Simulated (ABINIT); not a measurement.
# ZrS3 (P2_1/m) in ABINIT: relaxation of cell and atoms with LDA

Aim: the relaxation of cell and atoms of ZrS3 with LDA.

Program: ABINIT 10.8.3 (patched build). These are calculated values, not measurements. Logs are shortened: lines on timing, memory, paths and dates and some standing lists are left out, and cuts for length are marked. The log counts tension as positive stress, the text compression.

## (1) The structure

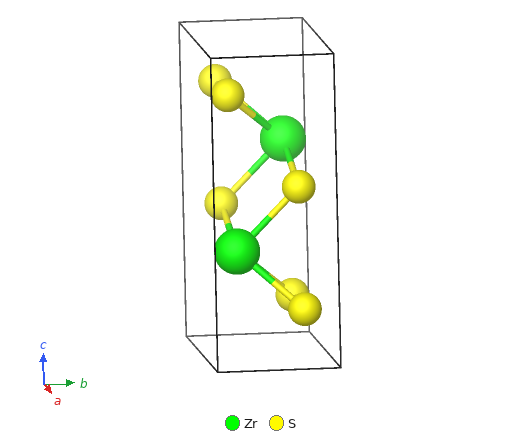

The structure, seen slightly off an axis (zirconium green, sulfur yellow).

The cell comes from a database or a generator and needn't be the stable form of this composition.

## (2) Relaxation of cell and atoms, LDA

Contents of run.abi:

```
# Pseudopotentials
pp_dirpath "./"
pseudos "Zr.LDA_PW-JTH.xml, S.LDA_PW-JTH.xml"

# Structure
acell 5.1784842734 3.65162466 9.1978883068 Angstrom
rprim
     1.0000000000     0.0000000000     0.0000000000
     0.0000000000     1.0000000000     0.0000000000
    -0.1291837451     0.0000000000     0.9916206734
ntypat 2
znucl 40 16
natom 8
typat 1 1 2 2 2 2 2 2
xred
     0.7152415500     0.2500000000     0.3482132700
     0.2847584500     0.7500000000     0.6517867300
     0.4766156600     0.7500000000     0.1761873800
     0.5233843400     0.2500000000     0.8238126200
     0.7621364200     0.7500000000     0.5527937500
     0.2378635800     0.2500000000     0.4472062500
     0.1257356200     0.2500000000     0.8240944100
     0.8742643800     0.7500000000     0.1759055900
chkprim 0
chksymtnons 0
tolsym 1.0e-6

# Plane-wave basis
ecut 20.0
pawecutdg 40.0
pawovlp -1

# k points
kptopt 1
ngkpt 4 5 2
nshiftk 1
shiftk 0.0 0.0 0.0

# Exchange and correlation
ixc 7

# Bands and occupations
nband 36
occopt 3
tsmear 0.00183747

# SCF cycle
nstep 100
tolvrs 1.0e-9

# Output
iomode 3
prtwf 0
prtden 0
prteig 0
prtebands 0

# Relaxation
ionmov 2
ntime 60
tolmxf 0.0002
optcell 2
dilatmx 1.08
ecutsm 0.5
```

Potentials or basis: JTH PAW LDA v2.0.

Command:

```
$ mpirun --bind-to none -np 4 abinit run.abi > log 2>&1
```

run.abo:

```text
.Version 10.8.3 of ABINIT
 Symmetries : space group P2_1/m (# 11); Bravais mP (primitive monocl.)
================================================================================
 Values of the parameters that define the memory need of the present run
     intxc =       0    ionmov =       2      iscf =      17    lmnmax =      18
     lnmax =       6     mgfft =      80  mpssoang =       3    mqgrid =    5300
     natom =       8  nloc_mem =       2    nspden =       1   nspinor =       1
    nsppol =       1      nsym =       4    n1xccc =       1    ntypat =       2
    occopt =       3   xclevel =       1
       mpw =        6276          nfft =      115200          nkpt =          18
Pmy_natom=         2
 PAW method is used; the additional fine FFT grid is defined by:
   mgfftf=       108    nfftf =    311040
================================================================================
================================================================================

--------------------------------------------------------------------------------
------------- Echo of variables that govern the present computation ------------
--------------------------------------------------------------------------------
 -outvars: echo values of preprocessed input variables --------
            acell      9.7859170240E+00  6.9005705220E+00  1.7381489837E+01 Bohr
              amu      9.12240000E+01  3.20660000E+01
          chkprim           0
      chksymtnons           0
          dilatmx      1.08000000E+00
             ecut      2.00000000E+01 Hartree
           ecutsm      5.00000000E-01 Hartree
           ionmov           2
              ixc           7
         kptrlatt        4    0    0      0    5    0      0    0    2
          kptrlen      3.45028526E+01
            natom           8
            nband          36
            ngfft          45      32      80
          ngfftdg          64      45     108
             nkpt          18
            nstep         100
             nsym           4
            ntime          60
           ntypat           2
           occopt           3
          optcell           2
        pawecutdg      4.00000000E+01 Hartree
          pawovlp     -1.0000000000E+00
           prtden           0
        prtebands           0
           prteig           0
            prtwf           0
            rprim      1.0000000000E+00  0.0000000000E+00  0.0000000000E+00
                       0.0000000000E+00  1.0000000000E+00  0.0000000000E+00
                      -1.2918374510E-01  0.0000000000E+00  9.9162067340E-01
          spgroup          11
           tolmxf      2.00000000E-04
           tolsym      1.00000000E-06
           tolvrs      1.00000000E-09
           tsmear      1.83747000E-03 Hartree
            typat      1  1  2  2  2  2  2  2
           useylm           1
           xangst      3.2901139620E+00  9.1290616500E-01  3.1759892329E+00
                       7.0015265289E-01  2.7387184950E+00  5.9448269637E+00
                       2.2587977436E+00  2.7387184950E+00  1.6069727091E+00
                       1.7314688713E+00  9.1290616500E-01  7.5138434875E+00
                       3.2898721699E+00  2.7387184950E+00  5.0419301884E+00
                       7.0039444501E-01  9.1290616500E-01  4.0788860082E+00
                      -3.2808359944E-01  9.1290616500E-01  7.5164136423E+00
                       4.3183502144E+00  2.7387184950E+00  1.6044025544E+00
            xcart      6.2174143113E+00  1.7251426305E+00  6.0017498290E+00
                       1.3230967603E+00  5.1754278915E+00  1.1234094827E+01
                       4.2685091093E+00  5.1754278915E+00  3.0367383121E+00
                       3.2720019622E+00  1.7251426305E+00  1.4199106344E+01
                       6.2169573904E+00  5.1754278915E+00  9.5278672020E+00
                       1.3235536812E+00  1.7251426305E+00  7.7079774544E+00
                      -6.1998814935E-01  1.7251426305E+00  1.4203963233E+01
                       8.1604992209E+00  5.1754278915E+00  3.0318814234E+00
             xred      7.1524155000E-01  2.5000000000E-01  3.4821327000E-01
                       2.8475845000E-01  7.5000000000E-01  6.5178673000E-01
                       4.7661566000E-01  7.5000000000E-01  1.7618738000E-01
                       5.2338434000E-01  2.5000000000E-01  8.2381262000E-01
                       7.6213642000E-01  7.5000000000E-01  5.5279375000E-01
                       2.3786358000E-01  2.5000000000E-01  4.4720625000E-01
                       1.2573562000E-01  2.5000000000E-01  8.2409441000E-01
                       8.7426438000E-01  7.5000000000E-01  1.7590559000E-01
            znucl       40.00000   16.00000

[... 4761 lines left out ...]
    1     -0.00007646345007     0.00000000000000     0.00003053310004
    2      0.00007646345007    -0.00000000000000    -0.00003053310004
    3      0.00003792210536    -0.00000000000000     0.00003941645440
    4     -0.00003792210536    -0.00000000000000    -0.00003941645440
    5     -0.00001765093580    -0.00000000000000     0.00000239726754
    6      0.00001765093580     0.00000000000000    -0.00000239726754
    7     -0.00010144339917    -0.00000000000000     0.00005031265068
    8      0.00010144339917    -0.00000000000000    -0.00005031265068
 frms,max,avg= 4.3694108E-05 1.0144340E-04   0.000E+00  0.000E+00  0.000E+00 h/b

 cartesian forces (eV/Angstrom) at end:
    1     -0.00393190869172     0.00000000000000     0.00157007513166
    2      0.00393190869172    -0.00000000000000    -0.00157007513166
    3      0.00195003306204    -0.00000000000000     0.00202687557928
    4     -0.00195003306204    -0.00000000000000    -0.00202687557928
    5     -0.00090764761242    -0.00000000000000     0.00012327245319
    6      0.00090764761242     0.00000000000000    -0.00012327245319
    7     -0.00521642932080    -0.00000000000000     0.00258718052008
    8      0.00521642932080    -0.00000000000000    -0.00258718052008
 frms,max,avg= 2.2468414E-03 5.2164293E-03   0.000E+00  0.000E+00  0.000E+00 e/A
 length scales=  9.496475204174  6.769797333982 16.632059200243 bohr
              =  5.025318258545  3.582422469145  8.801306693187 angstroms
 Fermi (or HOMO) energy (hartree) =   0.26984   Average Vxc (hartree)=  -0.39206
 Eigenvalues (hartree) for nkpt=  18  k points:
 kpt#   1, nband= 36, wtk=  0.02500, kpt=  0.0000  0.0000  0.0000 (reduced coord)
  -1.52516   -1.52500   -0.72702   -0.72489   -0.72040   -0.71988   -0.71803   -0.71665
  -0.30464   -0.28973   -0.20883   -0.16550   -0.11633   -0.11454    0.02711    0.04141
   0.08182    0.08254    0.08639    0.11898    0.12845    0.15837    0.17624    0.21563
   0.23106    0.23226    0.23415    0.23687    0.24792    0.25070    0.28812    0.30598
   0.37891    0.38056    0.39732    0.40592
      occupation numbers for kpt#   1
   2.00000    2.00000    2.00000    2.00000    2.00000    2.00000    2.00000    2.00000
   2.00000    2.00000    2.00000    2.00000    2.00000    2.00000    2.00000    2.00000
   2.00000    2.00000    2.00000    2.00000    2.00000    2.00000    2.00000    2.00000
   2.00000    2.00000    2.00000    2.00000    1.99999    1.99994    0.00010    0.00000
   0.00000    0.00000    0.00000    0.00000
 prteigrs : prtvol=0 or 1, do not print more k-points.

--- !EnergyTerms
iteration_state     : {dtset: 1, itime: 33, icycle: 1, }
comment             : Components of total free energy in Hartree
kinetic             :  5.08707785907591E+01
hartree             :  3.73171246433764E+01
xc                  : -3.55128950162033E+01
Ewald energy        : -1.18379845193934E+02
psp_core            :  2.70608032530302E+00
local_psp           : -1.29370131498144E+02
PAW spherical_terms :  3.44212780425030E+01
internal            : -1.57947610106340E+02
'-kT*entropy'       : -5.45932601627599E-07
total_energy        : -1.57947610652273E+02
total_energy_eV     : -4.29797344008882E+03
...

--- !EnergyTermsDC
iteration_state     : {dtset: 1, itime: 33, icycle: 1, }
comment             : '"Double-counting" decomposition of free energy'
band_energy         : -1.23546600810351E+01
Ewald energy        : -1.18379845193934E+02
psp_core            :  2.70608032530302E+00
xc_dc               : -3.47902422877935E+01
PAW spherical_terms :  4.87106070556508E+00
internal            : -1.57947606531895E+02
'-kT*entropy'       : -5.45932601627599E-07
total_energy_dc     : -1.57947607077828E+02
total_energy_dc_eV  : -4.29797334282321E+03
...

--- !EnergyTermsWithPAWCore
iteration_state     : {dtset: 1, itime: 33, icycle: 1, }
comment             : 'Components of total free energy, including PAW core contributions'
Total energy        : -9.57819418064760E+03
Total energy DC     : -9.57819417707315E+03
Total energy (eV)   : -2.60635941388609E+05
Total energy DC (eV): -2.60635941291344E+05
...

 rms coord change=  5.1267E-03   atom, delta coord (reduced):
     1        0.000385038667      0.000000000000     -0.005017269121
     2       -0.000385038667      0.000000000000      0.005017269121
     3       -0.008906864419      0.000000000000     -0.007179905824
     4        0.008906864419      0.000000000000      0.007179905824
     5        0.000530051617      0.000000000000      0.003164246903
     6       -0.000530051617      0.000000000000     -0.003164246903
     7       -0.005116597080      0.000000000000      0.011077800868
     8        0.005116597080      0.000000000000     -0.011077800868

 Cartesian components of stress tensor (hartree/bohr^3)
  sigma(1 1)= -2.14769499E-07  sigma(3 2)=  0.00000000E+00
  sigma(2 2)=  4.38521513E-08  sigma(3 1)=  5.92362572E-07
  sigma(3 3)= -3.12350013E-08  sigma(2 1)=  0.00000000E+00

-Cartesian components of stress tensor (GPa)         [Pressure=  1.9825E-03 GPa]
- sigma(1 1)= -6.31873682E-03  sigma(3 2)=  0.00000000E+00
- sigma(2 2)=  1.29017483E-03  sigma(3 1)=  1.74279086E-02
- sigma(3 3)= -9.18965464E-04  sigma(2 1)=  0.00000000E+00

== END DATASET(S) ==============================================================
================================================================================

 -outvars: echo values of variables after computation  --------
            acell      9.4964752042E+00  6.7697973340E+00  1.6632059200E+01 Bohr
           etotal     -1.5794760708E+02
            fcart     -7.6463450072E-05  1.2511939508E-22  3.0533100041E-05
                       7.6463450072E-05 -1.2511939508E-22 -3.0533100041E-05
                       3.7922105361E-05 -0.0000000000E+00  3.9416454401E-05
                      -3.7922105361E-05 -0.0000000000E+00 -3.9416454401E-05
                      -1.7650935802E-05 -5.0047758033E-22  2.3972675382E-06
                       1.7650935802E-05  5.0047758033E-22 -2.3972675382E-06
                      -1.0144339917E-04 -0.0000000000E+00  5.0312650683E-05
                       1.0144339917E-04 -0.0000000000E+00 -5.0312650683E-05
            rprim      9.9999517949E-01  0.0000000000E+00  3.1049965066E-03
                       0.0000000000E+00  1.0000000000E+00  0.0000000000E+00
                      -1.2788842636E-01  0.0000000000E+00  9.9178856134E-01
           strten     -2.1476949925E-07  4.3852151305E-08 -3.1235001263E-08
                       0.0000000000E+00  5.9236257207E-07  0.0000000000E+00
           xangst      3.2099376657E+00  8.9560561729E-01  3.0069363555E+00
                       6.8977110534E-01  2.6868168519E+00  5.7377025433E+00
                       2.1601418978E+00  2.6868168519E+00  1.4825701475E+00
                       1.7395668732E+00  8.9560561729E-01  7.2620687513E+00
                       3.2068451416E+00  2.6868168519E+00  4.8648773213E+00
                       6.9286362943E-01  8.9560561729E-01  3.8797615775E+00
                      -3.3391147629E-01  8.9560561729E-01  7.2921298033E+00
                       4.2336202473E+00  2.6868168519E+00  1.4525090954E+00
             xred      7.1562658867E-01  2.5000000000E-01  3.4319600088E-01
                       2.8437341133E-01  7.5000000000E-01  6.5680399912E-01
                       4.6770879558E-01  7.5000000000E-01  1.6900747418E-01
                       5.3229120442E-01  2.5000000000E-01  8.3099252582E-01
                       7.6266647162E-01  7.5000000000E-01  5.5595799690E-01
                       2.3733352838E-01  2.5000000000E-01  4.4404200310E-01
                       1.2061902292E-01  2.5000000000E-01  8.3517221087E-01
                       8.7938097708E-01  7.5000000000E-01  1.6482778913E-01
 Calculation completed.
```

It took 23 min on 4 MPI ranks of Arm Neoverse V1, shared host; peak memory 0.72 GiB.

Results:

| Property | Result |
| --- | --- |
| Free energy | -4297.9733 eV |
| Relaxed volume | 19.65 Å³/atom |
| Relaxed cell | a = 5.025 Å, b = 3.582 Å, c = 8.801 Å, α = 90.00°, β = 97.17°, γ = 90.00° |
| Space group after relaxing (to 0.05 Å) | P2_1/m (No. 11) |
| Energy gained by relaxing | 23.7 meV/atom |
| Ionic steps | 33 |
| Pressure after relaxing | 0.0 GPa |
| Largest force after relaxing | 0.006 eV/Å |
| Band gap on the k mesh | 0.88 eV, indirect (least direct gap 1.02 eV) |
| Valence electrons inside the program's atomic spheres | Zr 9.01; S 3.58, 3.63 |

Forces on the atoms (eV/Å):
```
Zr  -0.004  0.000  0.002
Zr   0.004  0.000 -0.002
S    0.002  0.000  0.002
S   -0.002  0.000 -0.002
S   -0.001  0.000  0.000
S    0.001  0.000  0.000
S   -0.005  0.000  0.003
S    0.005  0.000 -0.003
```

The path:
| step | energy change (eV) | largest force (eV/Å) | pressure (GPa) | volume (Å³) |
| --- | --- | --- | --- | --- |
| 1 | 0.0000 | 0.3069 | -4.43 | 172.47 |
| 2 | -0.0595 | 0.3129 | -3.23 | 170.15 |
| 3 | -0.1380 | 0.4586 | 0.27 | 163.53 |
| 4 | -0.1469 | 0.3388 | 0.20 | 163.14 |
| 5 | -0.1648 | 0.1335 | -0.13 | 161.93 |
| 6 | -0.1677 | 0.1223 | -0.15 | 161.60 |
| 7 | -0.1708 | 0.1004 | -0.11 | 161.17 |
| 8 | -0.1717 | 0.0714 | -0.07 | 161.09 |
| 9 | -0.1725 | 0.0816 | -0.02 | 161.01 |
| 10 | -0.1739 | 0.1224 | 0.04 | 160.81 |
| 11 | -0.1770 | 0.1759 | 0.10 | 160.23 |
| 12 | -0.1809 | 0.1887 | 0.13 | 159.26 |
| 13 | -0.1838 | 0.1825 | 0.06 | 158.61 |
| 14 | -0.1855 | 0.1064 | -0.04 | 158.37 |
| 15 | -0.1861 | 0.0734 | -0.07 | 158.29 |
| 16 | -0.1868 | 0.0754 | -0.07 | 158.16 |
| 17 | -0.1874 | 0.0649 | -0.04 | 158.00 |
| 18 | -0.1880 | 0.0738 | 0.00 | 157.83 |
| 19 | -0.1884 | 0.0618 | 0.04 | 157.62 |
| 20 | -0.1889 | 0.0535 | 0.06 | 157.34 |
| 21 | -0.1892 | 0.0415 | 0.04 | 157.29 |
| 22 | -0.1894 | 0.0187 | 0.01 | 157.32 |
| 23 | -0.1894 | 0.0151 | 0.00 | 157.34 |
| 24 | -0.1894 | 0.0149 | -0.01 | 157.35 |
| 25 | -0.1895 | 0.0179 | -0.01 | 157.35 |
| 26 | -0.1895 | 0.0230 | -0.02 | 157.34 |
| 27 | -0.1896 | 0.0219 | -0.02 | 157.32 |
| 28 | -0.1897 | 0.0130 | -0.01 | 157.28 |
| 29 | -0.1898 | 0.0079 | 0.00 | 157.24 |
| 30 | -0.1898 | 0.0121 | 0.01 | 157.22 |
| 31 | -0.1898 | 0.0159 | 0.01 | 157.21 |
| 32 | -0.1899 | 0.0127 | 0.01 | 157.20 |
| 33 | -0.1899 | 0.0058 | 0.00 | 157.21 |

Final structure:
```xyz
8
Lattice="5.0253 0.0000 0.0156 0.0000 3.5824 0.0000 -1.1256 0.0000 8.7290" Properties=species:S:1:pos:R:3 pbc="T T T"
Zr    3.2099    0.8956    3.0069
Zr    0.6898    2.6868    5.7377
S     2.1601    2.6868    1.4826
S     1.7396    0.8956    7.2621
S     3.2068    2.6868    4.8649
S     0.6929    0.8956    3.8798
S    -0.3339    0.8956    7.2921
S     4.2336    2.6868    1.4525
```

Levels at points of the mesh, in eV from the valence-band top:
| k point | band 27 | band 28 | band 29 | band 30 | band 31 | band 32 | band 33 | band 34 |
| --- | --- | --- | --- | --- | --- | --- | --- | --- |
| (0.00, 0.00, 0.00) | -0.51 | -0.44 | -0.14 | -0.06 | 0.96 | 1.44 | 3.43 | 3.47 |
| (0.50, 0.00, 0.00) | -0.68 | -0.29 | -0.19 | -0.17 | 1.06 | 1.43 | 1.47 | 1.55 |
| (0.00, 0.00, 0.50) | -0.46 | -0.39 | -0.19 | -0.16 | 0.88 | 1.54 | 3.46 | 3.46 |
| (0.50, 0.00, 0.50) | -1.27 | -0.57 | -0.37 | -0.33 | 1.09 | 1.34 | 1.51 | 1.62 |

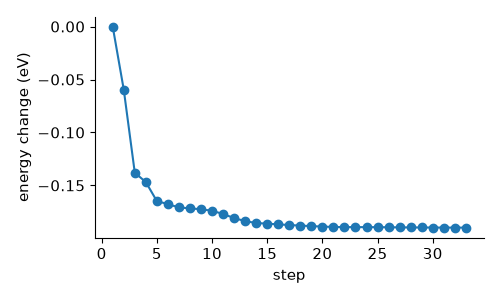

Energy along the run.

Caveat: an odd mesh through Γ misses points on the zone boundary, where band edges often lie.
